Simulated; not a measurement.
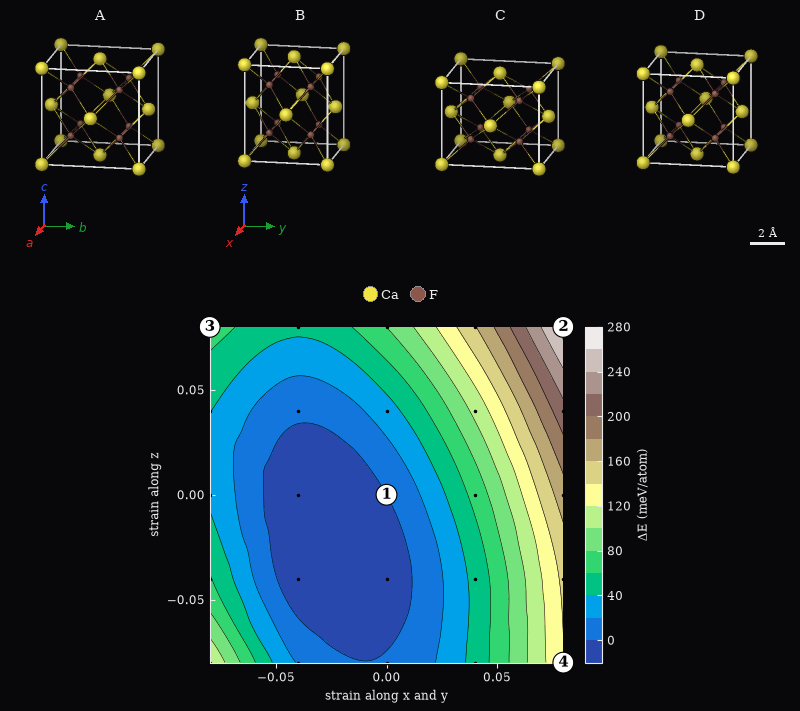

Solid CaF2 (Fm-3m): the cell is strained equally along x and y and separately along z, with the atoms kept at their fractional coordinates. x, y and z are the Cartesian axes of the input. The map is interpolated between the computed points (dots). The frames are shuffled; each belongs to one numbered point. A ball-and-stick model of the conventional cell (4 times the calculation's cell), seen slightly off an axis. Lengths and directions refer to the drawn axes.

Theory: DFT LDA, scalar-relativistic, plane waves, PAW. Set-up: plane-wave cutoff 420 eV; k-point mesh 8 × 8 × 8; occupations gaussian; smearing width 0.05 eV; no spin polarisation. Energies (free energies at the smearing named) are counted from the cell as listed in its source, which wasn't relaxed.

### Which frame belongs to which numbered point?

Point 1 is frame D, at (0.000, 0.000) and 0.0 meV/atom; 2 is frame A, at (0.080, 0.080) and 268.6 meV/atom; 3 is frame B, at (−0.080, 0.080) and 68.3 meV/atom; 4 is frame C, at (0.080, −0.080) and 138.5 meV/atom. In pairs of (strain along x and y; strain along z): the lowest computed point lies at (−0.040, 0.000) (−15.8 meV/atom), the highest at (0.080, 0.080) (268.6 meV/atom). The valley is tilted: raising the in-plane strain is made harder by raising the strain along z (cross term 0.41 of the geometric mean of the two curvatures). Over the ranges scanned the energy rises more along the first axis, the in-plane strain. The pressure runs from −15.5 GPa at (0.080, 0.080) to 26.2 GPa at (−0.080, −0.080).

Run times: 25 of the runs behind this (LDA single point; inputs of 3 atoms) took 0.51 to 1.4 s of wall time each (median 0.88 s), on one thread (processor not recorded). Launch command: `dft run input.yaml --threads 1 --pin off --max-ram 1228MiB --backend cpu --events-out ev --progress --plain --runs-dir out`. The program was a development build.
